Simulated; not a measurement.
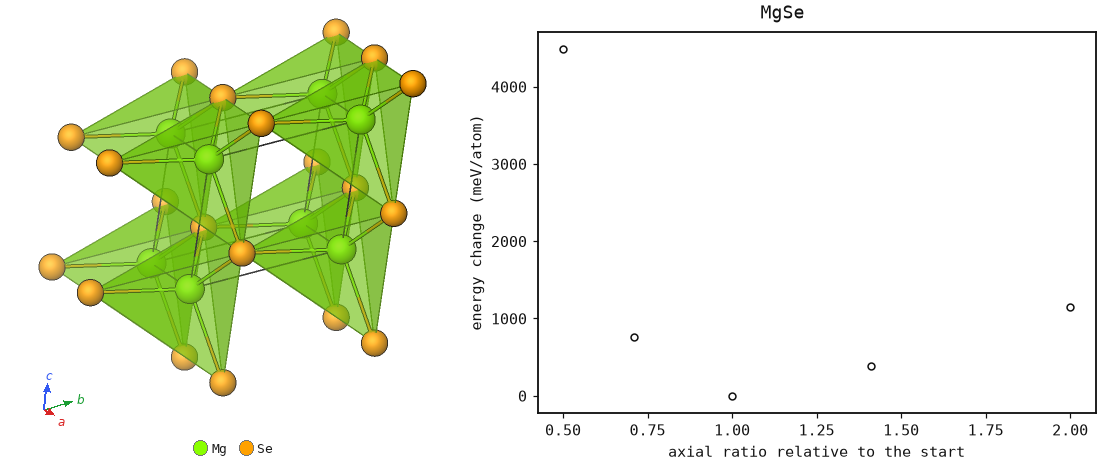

Plotted: energy change against relative axial ratio for MgSe, space group F-43m (No. 216). The cell is drawn beside the plot.

The given structure:
```xyz
2
Lattice="0.0000 2.9689 2.9689 2.9689 0.0000 2.9689 2.9689 2.9689 0.0000" Properties=species:S:1:pos:R:3 pbc="T T T"
Mg    0.0000    0.0000    0.0000
Se    1.4845    1.4845    1.4845
```

Computed with an electronic-structure code: deformation of a crystal at fixed volume, lengths along the axis scaled against those across it, fractional coordinates fixed, by plane-wave density functional theory with PAW datasets, free energies less that of the undisturbed cell; scalar-relativistic. Level: LDA, no spin polarisation.

wave cutoff 420 eV; k mesh 10×10×10; occupations Gaussian; smearing width 0.05 eV; k shift (0, 0, 0) (mesh steps); start as given; path trigonal; axis direction (0.5774, 0.5774, 0.5774) (Cartesian unit vector).

The point at relative axial ratio 0.60 is left out of the plot. What does the calculation give there?

```tsv
axial ratio relative to the start	energy change (meV/atom)
0.60	2029
```

Limits of the calculation: gap closes along the scan on a mesh chosen for the insulator; reference crystal is not relaxed.

Cost: 6 of the runs behind this (LDA single point; inputs of 2 atoms) took 1.9 to 4.5 s of wall time each (median 3.4 s), on one thread (processor not recorded). Launch command: `dft run input.yaml --threads 1 --pin off --max-ram 1228MiB --backend cpu --events-out ev --progress --plain --runs-dir out`. The program was a development build.
